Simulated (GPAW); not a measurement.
# CdI2 (P-3m1) in GPAW: a series of runs

Aim: see how the results for CdI2 move with the level of theory and the settings. Levels: PBE, PBEsol. Tasks: band structure.

Everything below comes from runs of GPAW 26.7.0. Logs are shortened: lines on timing, memory, paths and dates and some standing lists are left out, and cuts for length are marked. The log counts tension as positive stress, the text compression.

## (1) The crystal as given

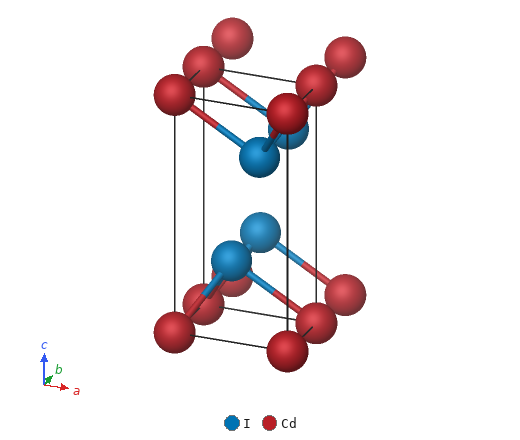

The structure, seen slightly off an axis (iodine blue, cadmium red).

## (2) Band structure, PBE

run.py

```python
from ase import Atoms
from ase.dft.bandgap import bandgap
from ase.io import write
from ase.units import GPa
from gpaw import GPAW, PW

atoms = Atoms(['I', 'I', 'Cd'],
              cell=[[4.244, 0.0, 0.0],
                    [-2.122, 3.6754118137, 0.0],
                    [0.0, 0.0, 6.859]],
              scaled_positions=[[0.6666666667, 0.3333333333, 0.7508],
                                [0.3333333333, 0.6666666667, 0.2492],
                                [0.0, 0.0, 0.0]],
              pbc=True)

calc = GPAW(mode=PW(600),
            xc='PBE',
            kpts={'size': (6, 6, 3), 'gamma': True},
            occupations={'name': 'fermi-dirac', 'width': 0.05},
            nbands=24,
            convergence={'density': 1e-05, 'energy': 1e-05},
            maxiter=150,
            txt='gpaw.txt')
atoms.calc = calc
energy = atoms.get_potential_energy()
forces = atoms.get_forces()
stress = atoms.get_stress()
calc.write('gs.gpw')
write('result.traj', atoms)
print(f'Energy: {energy:.6f} eV')
print('Forces (eV/A):')
print(forces.round(4))
print('Stress (GPa):', (stress / GPa).round(3))
print('Fermi level:', round(calc.get_fermi_level(), 4), 'eV')
print(f'Gap: {bandgap(calc)[0]:.4f} eV, direct: {bandgap(calc, direct=True)[0]:.4f} eV')

path = atoms.cell.bandpath('GMKGALHA,LM,KH', npoints=100, eps=1e-4)
bs_calc = calc.fixed_density(kpts=path, symmetry='off', nbands=42,
                             convergence={'bands': 'CBM+6.0', 'eigenstates': 1e-6}, txt='bands.txt')
bs = bs_calc.band_structure()
bs.write('bs.json')
print(f'Gap on the path: {bandgap(bs_calc)[0]:.4f} eV')
```

Potentials or basis: GPAW PAW data sets (gpaw-data 1.2.1), pw.

Launch:

```bash
$ OMP_NUM_THREADS=1 python run.py
```

gpaw.txt:

```text
__  _  _
 | _ |_)|_||  |
 |__||  | ||/\| - 26.7.0

Input parameters:
  mode=PW(ecut=600.0),
  convergence={'density': 1e-05, 'energy': 1e-05},
  kpts=MonkhorstPack(size=(6, 6, 3), gamma=True),
  maxiter=150,
  nbands=24,
  occupations=Occupations(name='fermi-dirac', width=0.05),
  xc=XC(name='PBE')

Diagonalizing LCAO Hamiltonian
Converting LCAO to pw mode

             I

         I

       Cd

Atoms  # Å, Bohr magnetons
|   | symbol |         x |        y |        z |    initial magnetic moments |
|---|--------|-----------|----------|----------|-----------------------------|
| 0 |      I |  2.122000 | 1.225137 | 5.149737 | ( 0.0000,  0.0000,  0.0000) |
| 1 |      I | -0.000000 | 2.450275 | 1.709263 | ( 0.0000,  0.0000,  0.0000) |
| 2 |     Cd |  0.000000 | 0.000000 | 0.000000 | ( 0.0000,  0.0000,  0.0000) |

Unit cell  # Å
| periodic |         x |        y |        z |  lengths |     angles |
|----------|-----------|----------|----------|----------|------------|
|      yes |  4.244000 | 0.000000 | 0.000000 | 4.244000 |  90.000000 |
|      yes | -2.122000 | 3.675412 | 0.000000 | 4.244000 |  90.000000 |
|      yes |  0.000000 | 0.000000 | 6.859000 | 6.859000 | 120.000000 |

Number of symmetries: 12
Symmetry operations  # r_c * U_cc + t_c -> r_c
|    | kind |            matrix            |
|----|------|------------------------------|
|  0 |  σ   |  1, 1, 0,  0,-1, 0,  0, 0, 1 |
|  1 |  S6  |  1, 1, 0, -1, 0, 0,  0, 0,-1 |
|  2 |  E   |  1, 0, 0,  0, 1, 0,  0, 0, 1 |
|  3 |  C2  |  1, 0, 0, -1,-1, 0,  0, 0,-1 |
|  4 |  C2  |  0, 1, 0,  1, 0, 0,  0, 0,-1 |
|  5 |  C3  |  0, 1, 0, -1,-1, 0,  0, 0, 1 |
|  6 |  S6  |  0,-1, 0,  1, 1, 0,  0, 0,-1 |
|  7 |  σ   |  0,-1, 0, -1, 0, 0,  0, 0, 1 |
|  8 |  σ   | -1, 0, 0,  1, 1, 0,  0, 0, 1 |
|  9 |  i   | -1, 0, 0,  0,-1, 0,  0, 0,-1 |
| 10 |  C3  | -1,-1, 0,  1, 0, 0,  0, 0, 1 |
| 11 |  C2  | -1,-1, 0,  0, 1, 0,  0, 0,-1 |

BZ-sampling:
  Number of BZ points: 108
  Number of IBZ points: 17

  Monkhorst-Pack size: [6, 6, 3]
  Monkhorst-Pack shift: [0.08333333333333333, 0.08333333333333333, 0.0]

K-points  # in reciprocal-cell coordinates
|     |                                coordinates |     weight |
|-----|--------------------------------------------|------------|
|   0 | (  0.00000000,   0.00000000,   0.00000000) | 0.00925926 |
|   1 | (  0.00000000,   0.00000000,   0.33333333) | 0.01851852 |
|   2 | (  0.16666667,   0.00000000,  -0.33333333) | 0.05555556 |
|   3 | (  0.16666667,   0.00000000,   0.00000000) | 0.05555556 |
|   4 | (  0.16666667,   0.00000000,   0.33333333) | 0.05555556 |
|   5 | (  0.33333333,  -0.16666667,   0.00000000) | 0.05555556 |
|   6 | (  0.33333333,  -0.16666667,   0.33333333) | 0.11111111 |
|   7 | (  0.33333333,   0.00000000,  -0.33333333) | 0.05555556 |
|   8 | (  0.33333333,   0.00000000,   0.00000000) | 0.05555556 |
|   9 | (  0.33333333,   0.00000000,   0.33333333) | 0.05555556 |
| ... |                                            |            |
|  16 | (  0.50000000,   0.50000000,   0.33333333) | 0.05555556 |

Plane wave coefficients: 3609
Cutoff: 600.0 eV

Spin-components: 1 (collinear spins)
Bands:           24
Projectors:      16
Spin-degeneracy: 2
Datatype:        complex128

Parallelization:
  kpt:    1
  domain: 1
  band:   1

Density:
  Valence electrons: 26.0
  Components: 1
  Grid points: [24 24 40]
  Charge: 0.0  # |e|

Potential:
  Grid points: [24 24 40]

species:
  I:
    name:    Iodine
    Z:       53.0
    valence: 7
    core:    46
    charge:  0.0  # [|e|]
    compensation charges:
      type: gauss
      rc: 0.37  # [Å]
      lmax: 2
    cutoffs:
      filter: 2.06  # [Å]
      core: 2.90  # [Å]
    projectors
    | kind |    occ | energy [eV] | rcut [Å] |
    |------|--------|-------------|----------|
    |   5s |  2.000 |     -17.382 |    1.164 |
    |   5p |  5.000 |      -7.088 |    1.164 |
    |    s |        |       9.829 |    1.164 |
    |    p |        |      20.123 |    1.164 |
    |    d |        |       0.000 |    1.164 |

    Using partial waves for I as LCAO basis

  Cd:
    name:    Cadmium
    Z:       48.0
    valence: 12
    core:    36
    charge:  0.0  # [|e|]
    compensation charges:
      type: gauss
      rc: 0.38  # [Å]
      lmax: 2
    cutoffs:
      filter: 2.12  # [Å]
      core: 2.62  # [Å]
    projectors
    | kind |    occ | energy [eV] | rcut [Å] |
    |------|--------|-------------|----------|
    |   5s |  2.000 |      -5.655 |    1.191 |
    |   5p |  0.000 |      -1.186 |    1.228 |
    |   4d | 10.000 |     -11.739 |    1.164 |
    |    s |        |      21.556 |    1.191 |
    |    p |        |      26.026 |    1.228 |
    |    d |        |      15.473 |    1.164 |

    Using partial waves for Cd as LCAO basis

Reference energy: -539254.709669  # eV

eigensolver:
  PPCG
  Converge bands: occupied
  niter=2

density mixing:
  MSR1-Mixer
  Pratt-step length: 0.05
  Maximum mixing coefficient: 0.75
  Old densities: 10
  SVD Regularization: 0.005
  Good broyden scale: 1.0
  Trust region scale: 1.0
  Backstep threshold: 4.0
  History deletion threshold: 6.0
  Fourier metric: weight=20.0, sigma=0.015

occupation numbers:
  Fermi-Dirac:
    width: 0.0500  # eV

poisson solver:
  ecut: 4800.0  # eV

xc functional:
  name: PBE with 2 nearest neighbor stencil

convergence criteria:
- Maximum integral of absolute [dens]ity change: 1e-05 electrons / valence electron
- Maximum [total energy] change in last 3 cyles: 1e-05 eV / valence electron
- Maximum integral of absolute [eigenst]ate change: 4e-08 eV^2 / valence electron
maximum number of iterations: 150

SCF iterations
|iter     | |      energy | eigst |  dens |
|---------|-|-------------|-------|-------|
|iter:   1| |   -5.969720 | -0.80 |       |
|iter:   2| |   -5.889852 | -2.76 | -1.32 |
|iter:   3| |   -5.647436 | -1.75 | -1.36 |
|iter:   4| |   -5.645230 | -3.54 | -1.88 |
|iter:   5| |   -5.645164 | -4.08 | -2.43 |
|iter:   6| |   -5.645187c| -5.85 | -3.06 |
|iter:   7| |   -5.645189c| -6.83 | -3.62 |
|iter:   8| |   -5.645189c| -7.75c| -4.03 |
|iter:   9| |   -5.645189c| -8.02c| -4.72 |
|iter:  10| |   -5.645189c| -8.62c| -5.38c|

Converged in 10 steps
Energy contributions relative to reference atoms: (reference = -539254.709669)

Energy contributions:
  Kinetic:          24.722476
  Coulomb:         -21.972745
  Zero:              0.015290
  External:          0.000000
  Xc:               -8.410209
  Entropy:          -0.000000
  Spinorbit:         0.000000
  ----------------------------
  Free energy:      -5.645189
  Extrapolated:     -5.645189

dipole moment: (-6.938593, -12.017995, -22.427808)  # |e|*Ang

Fermi level: 4.247
Eigenvalues  # (at kpt = [0.000, 0.000, 0.000])
| band index |      eig [eV] | occ [0-2] |
|------------|---------------|-----------|
|          0 |        -9.208 |     2.000 |
|        ... |               |           |
|          5 |        -4.433 |     2.000 |
|          6 |        -4.433 |     2.000 |
|          7 |        -0.840 |     2.000 |
|          8 |         2.578 |     2.000 |
|          9 |         2.578 |     2.000 |
|         10 |         2.746 |     2.000 |
[... 8 lines left out ...]
|         19 |        12.149 |     0.000 |
|         20 |        12.149 |     0.000 |
|        ... |               |           |
|         23 |        13.215 |     0.000 |

Gap: 2.433 eV
Transition (v -> c):
  (s=0, k=3, n=12, [0.17, 0.00, 0.00]) -> (s=0, k=16, n=13, [0.50, 0.50, 0.33])
Direct/indirect transitions are different
Direct gap: 2.638 eV
Transition at: (s=0, k=0, n=12, [0.00, 0.00, 0.00])

Forces  # eV/Ang
|        x |       y |        z |
|----------|---------|----------|
| -0.00000 | 0.00000 | -0.11332 |  # I    0
|  0.00000 | 0.00000 |  0.11332 |  # I    1
|  0.00000 | 0.00000 |  0.00000 |  # Cd   2

Stress tensor  # eV/Ang^3
|         x |         y |         z |
|-----------|-----------|-----------|
| -0.011481 |  0.000000 |  0.000000 |
|  0.000000 | -0.011481 | -0.000000 |
|  0.000000 | -0.000000 | -0.011603 |

# Writing to gs.gpw (mode='')
```

Wall time 2.3 min (1 thread of Arm Neoverse V2, shared host); peak memory 0.54 GiB.

Results:

```
Free energy             : -5.6452 eV
Pressure                : 1.8 GPa
Largest force           : 0.113 eV/Å
Band gap on the k mesh  : 2.43 eV, indirect (least direct gap 2.64 eV)
Band gap along the path : 2.40 eV, indirect (least direct gap 2.64 eV)
```

Forces on the atoms (eV/Å):
```
I    0.000  0.000 -0.113
I    0.000  0.000  0.113
Cd   0.000  0.000  0.000
```

Levels at the corners of the path, in eV from the valence-band top:
| point | band 10 | band 11 | band 12 | band 13 | band 14 | band 15 | band 16 | band 17 |
| --- | --- | --- | --- | --- | --- | --- | --- | --- |
| Γ | -0.31 | -0.15 | -0.15 | -0.13 | 2.50 | 4.47 | 6.36 | 6.36 |
| M | -1.99 | -1.53 | -0.69 | -0.12 | 2.69 | 5.02 | 5.97 | 6.53 |
| K | -2.17 | -1.94 | -1.08 | -1.08 | 2.72 | 7.05 | 7.05 | 7.44 |
| Γ | -0.31 | -0.15 | -0.15 | -0.13 | 2.50 | 4.47 | 6.36 | 6.36 |
| A | -0.44 | -0.44 | 0.00 | 0.00 | 3.63 | 4.52 | 6.15 | 6.15 |
| L | -1.33 | -1.21 | -0.48 | -0.44 | 2.40 | 4.95 | 5.84 | 6.67 |
| H | -2.66 | -2.29 | -0.25 | -0.25 | 3.49 | 5.56 | 5.56 | 7.13 |
| A | -0.44 | -0.44 | 0.00 | 0.00 | 3.63 | 4.52 | 6.15 | 6.15 |
| L | -1.33 | -1.21 | -0.48 | -0.44 | 2.40 | 4.95 | 5.84 | 6.67 |
| M | -1.99 | -1.53 | -0.69 | -0.12 | 2.69 | 5.02 | 5.97 | 6.53 |
| K | -2.17 | -1.94 | -1.08 | -1.08 | 2.72 | 7.05 | 7.05 | 7.44 |
| H | -2.66 | -2.29 | -0.25 | -0.25 | 3.49 | 5.56 | 5.56 | 7.13 |

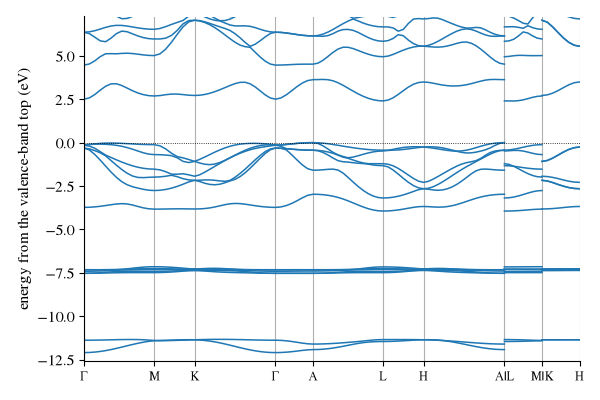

Bands along the path.

Caveat: spin-orbit coupling is left out, which moves the levels of the heavy elements; this functional lacks dispersion, which binds the layers, so the pressure and a relaxed spacing across them are unreliable.

## (3) Band structure, PBEsol

run.py: that of step 2 with these lines changed.

```diff
@@ -4,3 +4,5 @@
 from ase.units import GPa
-from gpaw import GPAW, PW
+from gpaw import GPAW, PW, setup_paths
+
+setup_paths.insert(0, '.')
 
@@ -16,3 +18,3 @@
 calc = GPAW(mode=PW(600),
-            xc='PBE',
+            xc='PBEsol',
             kpts={'size': (6, 6, 3), 'gamma': True},
```

Potentials or basis: PAW data sets generated in the run's folder for this functional, pw.

Launch:

```bash
$ gpaw-setup -f PBEsol Cd I
$ OMP_NUM_THREADS=1 python run.py
```

It took 2.4 min on 1 thread of Arm Neoverse V2, shared host; peak memory 0.54 GiB.

The run converged. Its results:

* Free energy: -6.5278 eV
* Pressure: -0.4 GPa
* Largest force: 0.103 eV/Å
* Band gap on the k mesh: 2.36 eV, indirect (least direct gap 2.52 eV)
* Band gap along the path: 2.32 eV, indirect (least direct gap 2.52 eV)

Forces on the atoms (eV/Å):
```
I    0.000  0.000  0.103
I    0.000  0.000 -0.103
Cd   0.000  0.000  0.000
```

Stress tensor (GPa, compression positive):
```
-0.46  0.00  0.00
 0.00 -0.46  0.00
 0.00  0.00 -0.28
```

Levels at the corners of the path, in eV from the valence-band top:
```csv
point,band 11,band 12,band 13,band 14,band 15,band 16
Γ,-0.15,-0.15,-0.14,2.38,4.33,6.28
M,-1.55,-0.71,-0.12,2.62,4.89,5.85
K,-1.97,-1.10,-1.10,2.65,6.96,6.96
Γ,-0.15,-0.15,-0.14,2.38,4.33,6.28
A,-0.44,0.00,0.00,3.55,4.38,6.07
L,-1.24,-0.49,-0.44,2.33,4.82,5.74
H,-2.33,-0.26,-0.26,3.45,5.45,5.45
A,-0.44,0.00,0.00,3.55,4.38,6.07
L,-1.24,-0.49,-0.44,2.33,4.82,5.74
M,-1.55,-0.71,-0.12,2.62,4.89,5.85
K,-1.97,-1.10,-1.10,2.65,6.96,6.96
H,-2.33,-0.26,-0.26,3.45,5.45,5.45
```

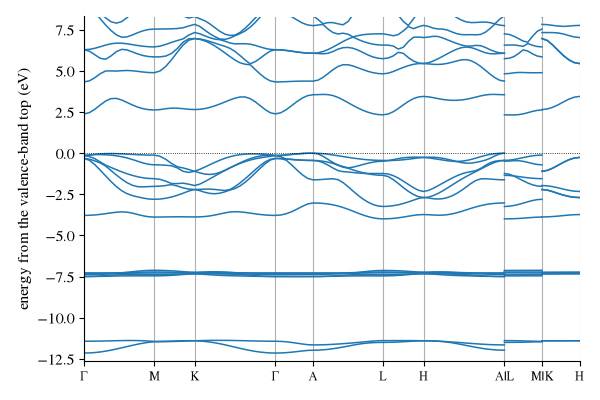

Bands along the path.

Caveat: spin-orbit coupling is left out, which moves the levels of the heavy elements; this functional lacks dispersion, which binds the layers, so the pressure and a relaxed spacing across them are unreliable.
